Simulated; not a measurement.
Consider WN₂.

Input

```
crystal:
  lattice:
    - [1.5042496357, 0.8684789321, 4.6800610716]
    - [-1.5042496357, 0.8684789321, 4.6800610716]
    - [0.0, -1.7369578642, 4.6800610716]
  atoms:
    - { symbol: W, position: [0.0, 0.0, 0.0] }
    - { symbol: "N", position: [0.2593530447, 0.2593530447, 0.2593530447] }
    - { symbol: "N", position: [0.7406469553, 0.7406469553, 0.7406469553] }
basis:
  ecutwfc: 520.0
kpoints:
  mp_grid: { grid: [18, 18, 18] }
hamiltonian:
  xc: pbe
  dispersion: d3bj
scf:
  occupations: { method: gaussian, width: 0.1 }
output:
  forces: true
  stress: true
  eigenvalues: true
  write_density: true
  write_potential: true
  elf: true
  volumetric_format: npy
relax:
  adjacent_minimum: "off"
  f_tol: 0.005
  max_steps: 80
  cell: { stress_tol: 0.05 }
```

Run with:

```sh
dft run input.yaml --threads 1 --pin off --max-ram 2048MiB --backend cpu --events-out ev --progress --plain --runs-dir out
```

Below, planes, directions and counts refer to the conventional cell (a = 3.01 Å, b = 3.01 Å, c = 14.22 Å, α = 90.00°, β = 90.00°, γ = 120.00°).

The fields are those of the relaxed geometry.

Space group R-3m.

Theory: DFT PBE+D3(BJ), scalar-relativistic, plane waves, PAW.

Question: Predict the valence pseudo-density and electron localisation function between the atoms.

Answer: W–N (2.02 Å): the density is about 0.93 e/Å³ at the midpoint; the ELF peaks at about 0.80 in the valence shell of N, 0.6 Å from its nucleus, and drops to about 0.25 between the two atoms.

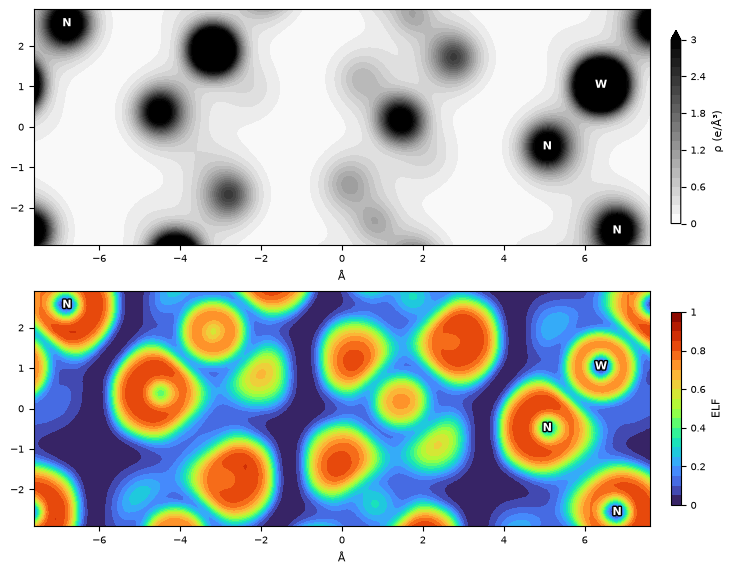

Computed valence pseudo-density and electron localisation function on the (111) plane of the conventional cell, in this order. Atoms just off the plane (W, 0.4 Å away and N, 0.3 Å away) can leave unmarked features too.

The density is the valence pseudo-density of a PAW calculation; it isn't the true density close to the nuclei.

Cost: the PBE+D3(BJ) cell relaxation behind this (3 atoms in its input) took 49 s on one thread of AMD EPYC 9R45 (Zen 5), with a peak memory of 0.73 GiB. The host was shared with other jobs. The program was a development build.
